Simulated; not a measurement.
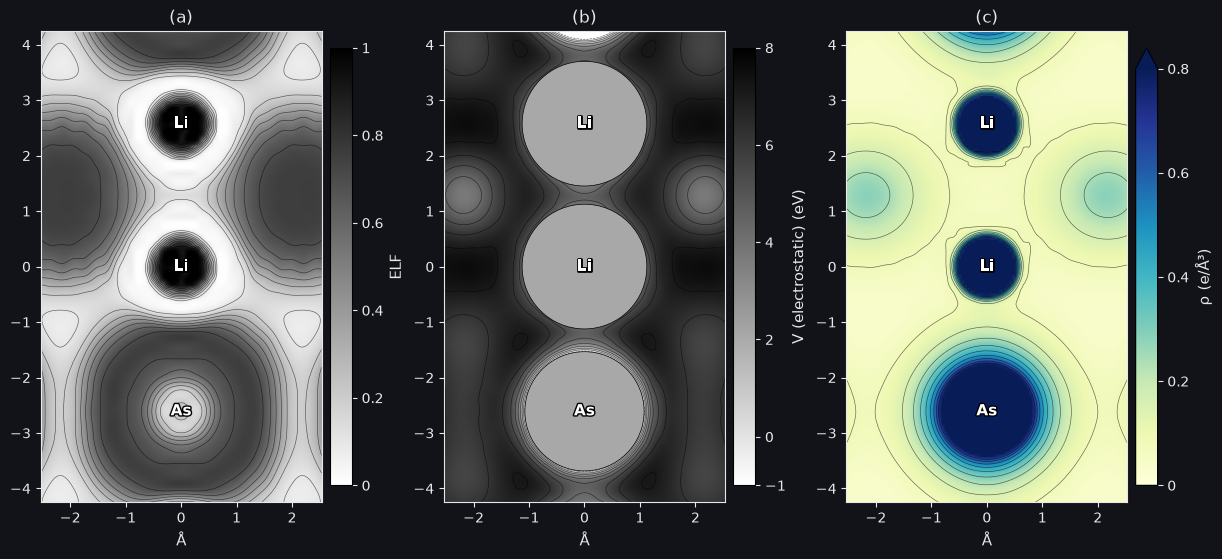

Figure. Li₃As. (a) electron localisation function; (b) electrostatic potential energy of an electron; (c) valence electron density on the (010) plane of the conventional cell. Grey discs cover the atomic cores in the potential map.

Space group P6₃/mmc; started from the database_194 prototype, which need not be the ambient phase.

Theory: DFT PBE, scalar-relativistic, plane waves, PAW.

```
CELL_PARAMETERS angstrom
4.36279 0.00000 0.00000
-2.18139 3.77829 0.00000
0.00000 0.00000 7.79427
ATOMIC_POSITIONS crystal
Li 0.00000 0.00000 0.25000
Li 0.00000 0.00000 0.75000
Li 0.33333 0.66667 0.58472
Li 0.66667 0.33333 0.08472
Li 0.33333 0.66667 0.91528
Li 0.66667 0.33333 0.41528
As 0.33333 0.66667 0.25000
As 0.66667 0.33333 0.75000
```

### Describe what can be read from this map.

The section cuts through Li and As sites.
Li–As (2.61 Å): the density is about 0.25 e/Å³ at the midpoint; the ELF peaks at about 0.75 in the valence shell of As, 1.3 Å from its nucleus, and is about 0.75 at the midpoint.
Between the atoms the lowest density in this plane is 0.03 e/Å³.
The features right at Li lie inside the PAW spheres, where the map follows smoothed inner orbitals and isn't to be read closely.
Outside the cores the potential energy rises away from the atoms and is highest about 1.8 Å from the nearest atoms; its zero is arbitrary.

Time and hardware: the PBE cell relaxation behind this (8 atoms in its input) took 5.7 s (wall time) on one thread of Intel Xeon 6975P-C (Granite Rapids), with a peak memory of 0.43 GiB. The command was `dft run input.yaml --threads 1 --pin off --max-ram 2560MiB --backend cpu --events-out ev --progress --plain --runs-dir out`. The host was shared, and the program was a development build.
